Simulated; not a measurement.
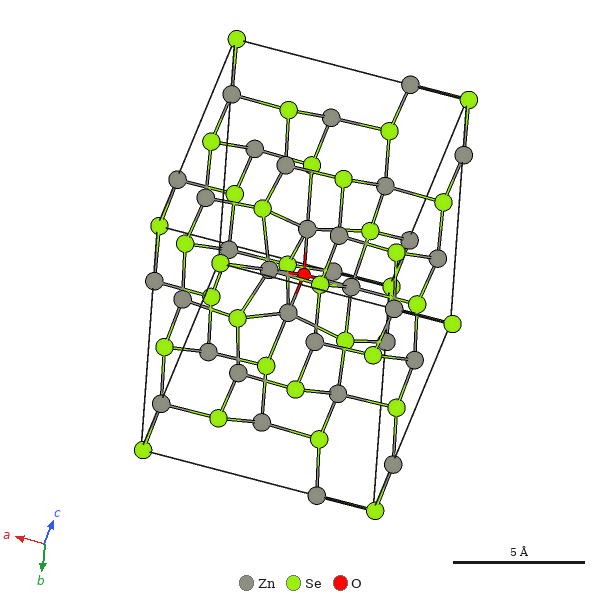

Structure drawing (ball-and-stick), viewed from a general direction. The supercell is drawn as a box. The host is ZnSe, in a cell of 32 sites, and the cell carries a charge of -2.

> What defect is present?

An interstitial oxygen atom. It is bonded to four Zn in a tetrahedral arrangement at about 2.0 Å.

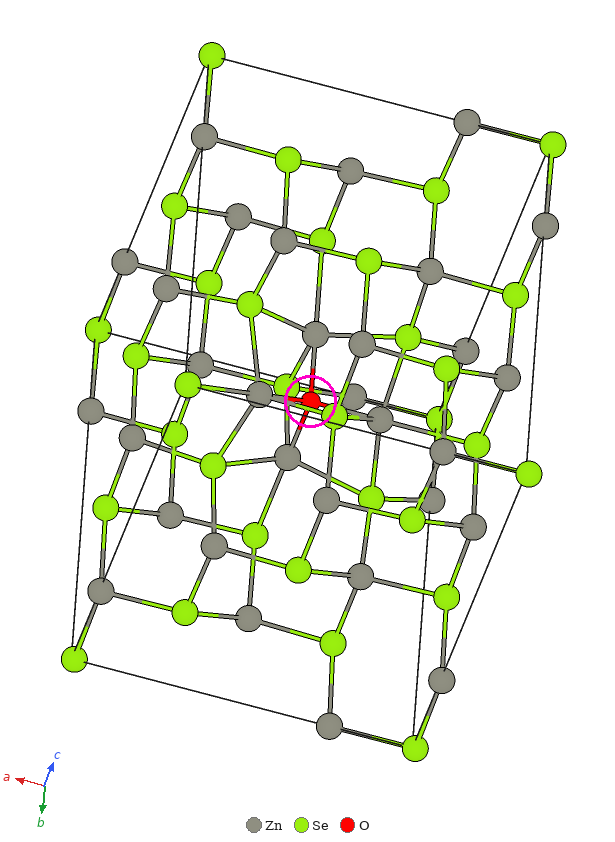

The same cell with a ring at the defect's site.

The atoms were relaxed in the host's cell with DFT PBE, scalar-relativistic, plane waves, PAW.

Cost: the PBE relaxation behind this (33 atoms in its input) needed 51 s on 4 threads of Intel Xeon at 2.6 GHz (Ice Lake), with a peak memory of 2.3 GiB. The machine was shared with other jobs. The program was a development build.
